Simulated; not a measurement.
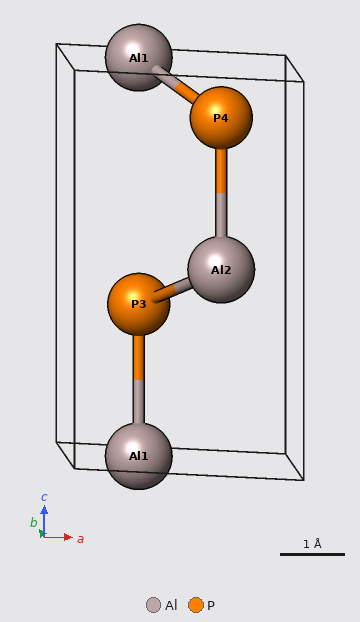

The structure (ball-and-stick view of the cell of the calculation, seen at an oblique angle; atoms are numbered from 1 in the order of the input). Near neighbours in the crystal (not all of them lie inside the picture): Al has 4 P at 2.40 to 2.43 Å; P has 4 Al at 2.40 to 2.43 Å.

# AlP: single-point calculation

AlP (P6₃mc, 4 atoms in the cell), computed with DFT, PBE, plane waves, PAW, no spin polarisation.

The structure derives from a Materials Project entry. Figures and captions count atoms from 1; the log counts them from 0 in places.

Input
```yaml
crystal:
  lattice:
    - [4.0042510955, 0.0, 0.0]
    - [-2.0021255478, 3.4677831719, 0.0]
    - [0.0, 0.0, 6.2942890072]
  atoms:
    - { symbol: Al, position: [0.3333333333, 0.6666666667, -0.0030053389] }
    - { symbol: Al, position: [0.6666666667, 0.3333333333, 0.4969946611] }
    - { symbol: P, position: [0.3333333333, 0.6666666667, 0.3780053389] }
    - { symbol: P, position: [0.6666666667, 0.3333333333, 0.8780053389] }
basis:
  ecutwfc: 420
  precision: f64
kpoints:
  mp_grid: { grid: [12, 12, 4] }
hamiltonian:
  xc: pbe
scf:
  occupations: { method: gaussian, width: 0.02 }
  n_extra_bands: 1
  eigensolver: { kind: davidson }
output:
  forces: true
  eigenvalues: true
  stress: true
```

Run as:
```bash
dft run input.yaml --threads 1 --pin off --max-ram 2560MiB --backend cpu --events-out ev --progress --plain --runs-dir out
```

Log
```
scf.n_extra_bands = 1 over 8 filled bands (N_el = 16.0): the run solves 9 bands
Engine: dft, x86_64-unknown-linux-gnu
Pseudopotentials: kind: paw
Pseudopotential: Al, paw, valence charge 3, recommended cutoff 420 eV (normal), Al.paw
Pseudopotential: P, paw, valence charge 5, recommended cutoff 420 eV (normal), P.paw
Functional definition: PBE
  parameter kappa = 0.804
  parameter beta = 0.06672455060314922
  exchange = pbe_x(kappa = kappa, mu = beta*pi^2/3)
  correlation = pbe_c(beta = beta)
Crystal: 4 atoms, lattice volume = 87.402 Å³
Basis set: ecut = 420 eV, 1713 PW (Γ), exchange–correlation on 54×54×90 points (8 copies of the dense FFT grid, shifted against one another)
Bands: 9, of which v1, the nominal top of the filled ones, is band 8 counted from 1 (7 counted from 0)
Symmetry: 12 space group operations
Space group: P63mc (ITA 186), of the structure as read, at distance tolerance 4.4e-5 Å
k-points: 57 of 576 (time reversal used)
Non-local potential: Al, projectors of the file, l = 0: 2, l = 1: 2, l = 2: 1
Non-local potential: P, projectors of the file, l = 0: 2, l = 1: 2, l = 2: 2
PAW form: soft (Blöchl's): semilocal exchange-correlation on the pseudo side does not see the compensation charge
PAW one-centre angular grid: Al, 110 points (default); XC on 64 Gauss nodes
PAW one-centre angular grid: P, 110 points (default); XC on 64 Gauss nodes
Initial density: superposition of atomic densities (neutral atoms: chi_scale 0, normalization atom), corrected by the library's trained network
Initial wavefunctions: pseudopotential atomic-orbital guess
Functional: x = pbe(κ = 0.804, μ = 0.2195149727645171), c = pbe(β = 0.06672455060314922)
SCF iter   1: F=—  HF=-2588.788679 eV  |F-HF|=—  |Δ(HF+E_count)|=         —  Δρ=1.23e-3  dr2=1.86e-3  ethr=1.77e-3  ⟨swp⟩=8.6  Hψ=3028  notcnv=0
preconditioner: auto → none  [insulator: Δε(μ)=1.669 eV  Ē_g=7.197 eV  σ=0.020 eV  W_gap=1.00  n_scr=10 (ndim 8)  ℏωp=15.9 eV  f_vac=0.000  D(μ)=0.00/eV (n_scr^D=0)  ε∞_Penn≈5.9]
iter 2 solved again at ethr=3.82e-7 eV; its pass at ethr=1.16e-5 eV (dr2=6.11e-5 eV) is discarded
SCF iter   2: F=—  HF=-2588.790590 eV  |F-HF|=—  |Δ(HF+E_count)|=   1.91e-3  Δρ=3.54e-4  dr2=6.08e-5  ethr=3.82e-7  ⟨swp⟩=3.1  Hψ=3238  notcnv=0  defer=18
SCF iter   3: F=—  HF=-2588.790638 eV  |F-HF|=—  |Δ(HF+E_count)|=   4.86e-5  Δρ=1.56e-4  dr2=1.19e-5  ethr=3.80e-7  ⟨swp⟩=2.4  Hψ=1022  notcnv=0  defer=13
SCF iter   4: F=—  HF=-2588.790667 eV  |F-HF|=—  |Δ(HF+E_count)|=   2.92e-5  Δρ=1.26e-5  dr2=1.16e-7  ethr=7.43e-8  ⟨swp⟩=3.8  Hψ=1486  notcnv=0  defer=8
iter 5 did not close the SCF: its close was put off for the readings that it lacked (scf_convergence_deferred on its scf_iter line)
SCF iter   5: F=-2588.790668 eV  HF=-2588.790668 eV  |F-HF|=1.40e-8  |Δ(HF+E_count)|=   1.67e-7  Δρ=4.12e-6  dr2=2.14e-8  ethr=7.27e-10  ⟨swp⟩=4.4  Hψ=1700  notcnv=0  defer=3
SCF iter   6: F=-2588.790668 eV  HF=-2588.790668 eV  |F-HF|=7.73e-12  |Δ(HF+E_count)|=   6.98e-9  Δρ=5.95e-7  dr2=3.59e-10  ethr=1.34e-10  ⟨swp⟩=3.2  Hψ=1338  notcnv=0  defer=2
SCF 1 converged in 6 iterations: F = -2588.790668 eV  dr2 = 3.59e-10
  Residual-converged pass: ⟨swp⟩=3.6  Hψ=1345  notcnv=0  max |occ|·‖R‖ = 6.6e-6 eV (tolerance 6.7e-6 eV)  dr2=3.79e-10  dr2_onsite=2.58e-11  max |Δocc| = 0.0e0
  greatest PAW one-centre occupation: 0.779 electrons in one spin orbital (limit 2), on the P atom at site 3 (counted from 0), in its partial waves of l = 0
SCF converged after 6 iterations
Free energy (F): -2588.790668 eV
Harris-Foulkes:  -2588.790668 eV  (|F-HF|=7.73e-12)
Internal energy: -2588.790668 eV  (E = F + TS)
E sigma→0 (E₀):  -2588.790668 eV
Fermi energy:    5.412531 eV
--- Per-component energies (eV) ---
  E_band       = 1.780476
  E_kinetic    = 183.550948
  E_local      = -176.607090  (includes V_loc(G=0)·N_el)
  E_nonlocal   = 88.085218
  E_hartree    = 53.498830
  E_xc         = -201.374520
  E_vxc        = -177.916757  (∫ρ·V_xc dr)
  E_paw        = -2073.343490  (= ΣΔE_a)
  E_vpaw       = -22.329726  (= ΣTr[D̂ρ^β])
  E_aug_tail   = 0.000001  (compensation charges beyond the density's cutoff)
  E_ewald      = -462.600566
  E_smearing   = -0.000000  (= −TS)
  E_closure    = 0.000000  (closes the sum)
  Σ components = -2588.790668   (vs F -2588.790668, Δ=0.00e0)
--- Forces (eV/Å), atoms counted from 1 ---
  atom   1  Al     0.00000000     0.00000000    -0.00050966
  atom   2  Al     0.00000000    -0.00000000    -0.00050966
  atom   3  P     -0.00000000     0.00000000     0.00050661
  atom   4  P      0.00000000    -0.00000000     0.00050661
  max |Σ_I F_I| component: 6.11e-6 eV/Å
--- Stress (GPa, compression-positive) ---
       -5.050659      -0.000000       0.000000
       -0.000000      -5.050659       0.000000
        0.000000       0.000000      -0.003676
  P = ⅓ Tr σ = -3.3683 GPa (-33.683 kbar)
--- Band table (eV; the first three rows and the last of 57) ---
  k-point 0: bands = ["-6.7379", "-5.0762", "-0.7522", "3.4021", "3.4021", "4.3988", "4.3988", "4.5702", "6.2549"]
  k-point 1: bands = ["-6.5660", "-5.4386", "-0.0653", "3.3770", "3.5242", "3.5242", "4.2230", "4.2230", "6.4960"]
  k-point 2: bands = ["-6.0834", "-6.0834", "1.5137", "1.5137", "3.8474", "3.8474", "3.8474", "3.8474", "7.1689"]
  k-point 56: bands = ["-4.7853", "-4.7853", "-0.6224", "-0.6224", "1.3030", "1.3030", "3.4853", "3.4853", "7.6939"]
```

Key numbers

| quantity | value |
| --- | --- |
| outcome | converged |
| space group (tolerance 0.01 Å) | P6₃mc (186) |
| electrons treated | 16 |
| free energy | −2588.7907 eV |
| Fermi energy | 5.413 eV |
| gap on the k-point mesh | 1.68 eV |
| pressure | −3.37 GPa |
| largest force (length of the vector) | 0.001 eV/Å |
| hardware | 1 thread of Intel Xeon @ 2.50GHz (Skylake/Cascade Lake), 64 GiB of memory available, shared host |
| wall time | 6.6 s |
| peak memory | 0.38 GiB |

Settings chosen away from the usual ones: scf.n_extra_bands set to 1; scf.eigensolver.kind set to davidson; basis.precision set to f64.
